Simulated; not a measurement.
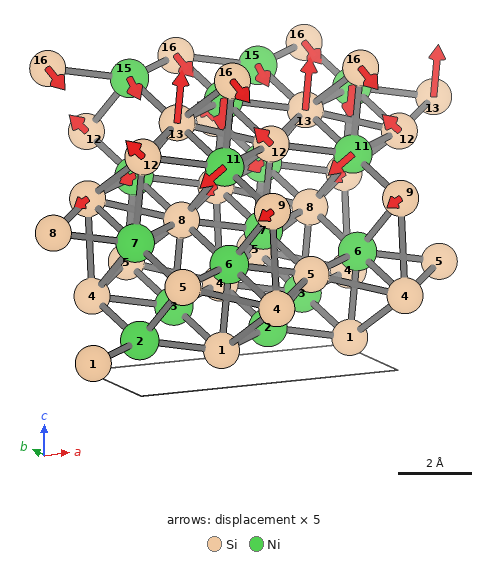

A constrained relaxation of a slab of composition SiNi (cut from the Pmmn phase). The starting structure is drawn; red arrows show the displacements, 5 times their true length.

A ball-and-stick model of the 2 × 1 repeat of the cell, outlined in the plane, without the vacuum (origin shifted), seen slightly off an axis.

Case: clean slab, lower half held. The slab is the (1 1 1) face of SiNi. 8 atoms are held fixed.

Computed with DFT PBE, scalar-relativistic, plane waves, PAW. Settings: plane-wave cutoff 420 eV; k-point mesh 7 × 6 × 1; occupations gaussian; smearing width 0.1 eV; no spin polarisation; dipole correction; atoms relaxed in a fixed cell; force threshold 0.03 eV/Å; at most 70 steps.

Q: Which element moves most?

A: Silicon: up to 0.30 Å, against 0.21 Å for nickel.

Q: What did the optimiser do to the structure, and how much energy did it gain?

A: The largest move is that of a Si atom, 0.30 Å at 9° to the normal (+c side). By element the largest moves are Si 0.30 Å, Ni 0.21 Å. The cell stays as it was. Some distances before and after: Si–Si 3.055 → 2.753 Å, Ni–Si 2.398 → 2.678 Å, Si–Si 2.678 → 2.447 Å, Ni–Si 2.351 → 2.478 Å. Bond angles that change, for instance: Si–Ni–Si 85.6° → 100.3°, Si–Ni–Si 111.4° → 125.5°, Si–Ni–Si 180.0° → 167.7°. Over 6 geometry steps the energy falls by 0.390 eV per cell of the calculation. Largest force component left free by the constraints: 1 eV/Å at the start, 0.0057 eV/Å at the end. The run took 7.5 min on 4 threads of Arm Neoverse V1, with other jobs on the host, peak memory 2.1 GiB.

Limits of the set-up: an element that often carries a moment was run without spin polarisation.
